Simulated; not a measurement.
Start from this file.

```xyz
3
Lattice="2.9358 0.0000 0.0000 -1.4679 2.5425 0.0000 0.0000 0.0000 21.6362" Properties=species:S:1:pos:R:3 pbc="T T T"
Ti    0.0000    1.6950    8.6066
Ti    1.4679    0.8475   10.8185
Ti    0.0000    1.6950   13.0296
```

### Summarise the structure in words.

The element is titanium. The cell holds three atoms. Ti takes two kinds of site: 2h with nine Ti at 2.79 to 2.94 Å; 1f with twelve Ti in an anticuboctahedral arrangement at 2.79 to 2.94 Å. The contacts within bonding distance build Ti layers parallel to (001).

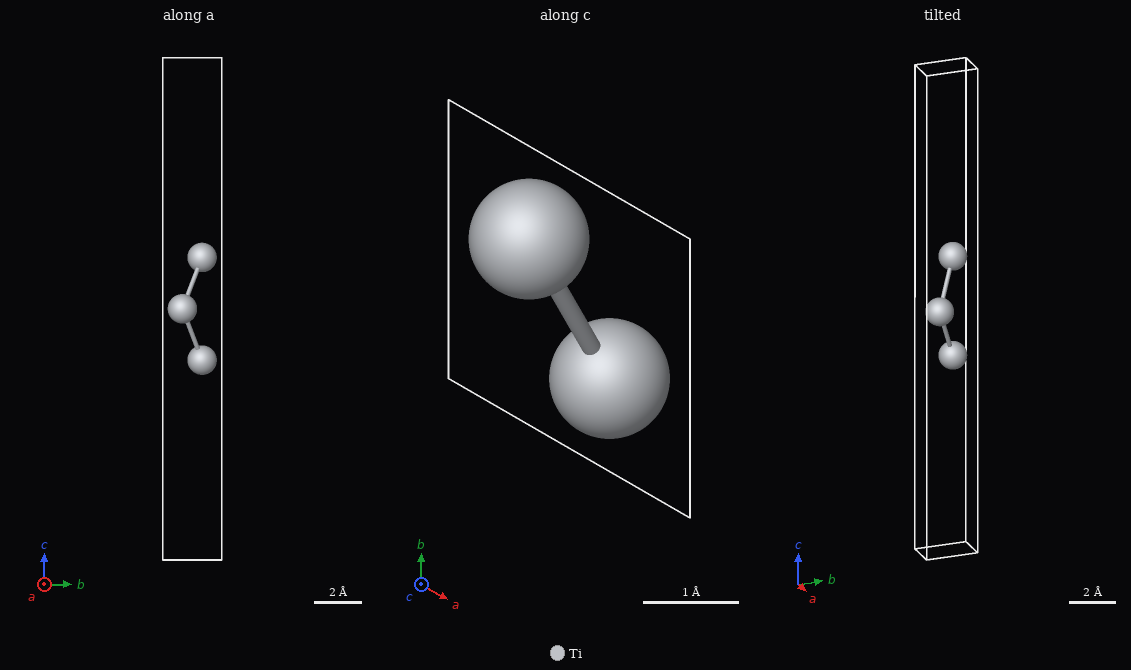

A ball-and-stick rendering, viewed along the a axis, along the c axis and slightly off an axis. The outline marks the simulation cell. Colours: titanium light grey.

The cell started as a structure based on an entry of the Crystallography Open Database, from which, or from its relaxed cell, a slab was cut. The atoms were relaxed in a fixed cell with DFT r2SCAN, scalar-relativistic, plane waves, PAW, but for one held in place.
